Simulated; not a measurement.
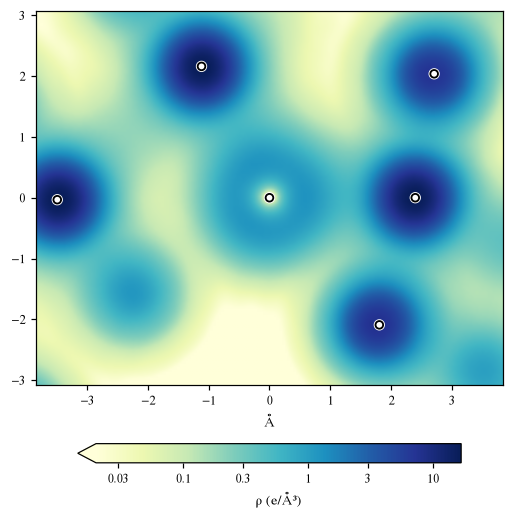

A point defect in SnO2, in a 36-site supercell (relaxed): valence pseudo-density, on a plane through the defect site (centre) and two of its neighbours; periodic copies of the defect may show near the edges. Circles mark nuclei.

Host space group I4/m; k mesh 2×2×1, Gaussian smearing of 0.05 eV; spin-polarised. The host cell comes from a database of computed structures, not from a measurement. Periodic copies of the defect are only 7.8 Å apart, so its states may overlap. The defect started at one place with small seeded moments; other sites and spin states weren't tried.

Theory: DFT PBE, scalar-relativistic, plane waves, PAW.

Which defect is it: a tin vacancy, interstitial H or S on an oxygen site?

S on an oxygen site: the site holds an atom whose density differs from that of its host twins. Counted by group, the number of valence electrons is unchanged (the map also holds the semicore shells that the PAW files keep).

Run times: 62 s (neutral defect) and 2.4 s (perfect supercell), on 4 threads of AMD EPYC 9R45 96-Core Processor (Zen 5), on a shared host.
